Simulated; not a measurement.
This input was run:

```
crystal:
  lattice:
    - [0.0, 2.063795, 2.063795]
    - [2.063795, 0.0, 2.063795]
    - [2.063795, 2.063795, 0.0]
  atoms:
    - { symbol: "N", position: [0.5, 0.5, 0.5] }
    - { symbol: W, position: [0.0, 0.0, 0.0] }
  symmetry: { tolerance: 0.0003 }
kpoints:
  mp_grid: { grid: [14, 14, 14], shift: [0, 0, 0] }
  band_path:
    path:
      - [0.0, 0.0, 0.0]
      - [0.5, 0.0, 0.5]
      - [0.625, 0.25, 0.625]
      - [0.375, 0.375, 0.75]
      - [0.0, 0.0, 0.0]
      - [0.5, 0.5, 0.5]
      - [0.5, 0.25, 0.75]
      - [0.5, 0.0, 0.5]
    npoints: 8
magnetization:
  spin_polarized: false
scf:
  occupations: { method: gaussian, width: 0.0432 }
  lower_state_search: "off"
  max_iter: 200
hamiltonian:
  pseudopotentials: { kind: paw }
  xc: pbe
basis:
  ecutwfc: 420
  fft_grid_basis: typed
output:
  forces: true
  stress: true
  eigenvalues: true
  bader: true
  populations: true
  elf: true
  write_potential: true
  volumetric_format: npy
  dos:
    e_range: [-12, 8]
    de: 0.05
    projected: { site_lists: { "N": ["N"], W: [W] } }
checkpoint:
  read: saved_state
```

What does the calculation give for the electronic structure? The path is Γ–X–U–K–Γ–L–W–X.

A metal: 5 bands cross the Fermi level along this path. Bands cross the Fermi level on Γ–X, U–K, K–Γ, Γ–L, L–W and W–X, and not on X–U. At X the nearest levels lie 5.54 eV below and 0.95 eV above the Fermi level.

The electron count is odd and the run has no spin polarisation, so a magnetic state may lie lower. The cell is at 80 GPa in this functional. Spin-orbit coupling is left out, which matters for W.

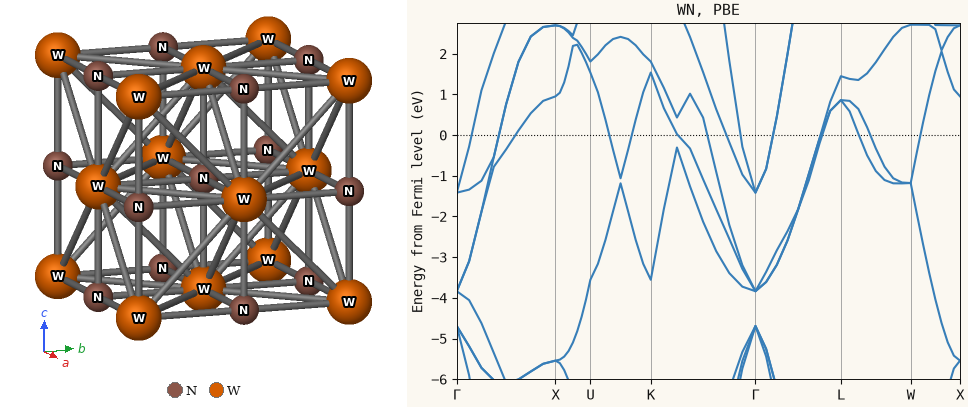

Band structure, beside the structure. Energies are counted from the Fermi level. The path runs straight from each named point to the next.

The run behind this (2 atoms in its input) took 15 s of wall time on one thread (processor not recorded). The program was a development build.
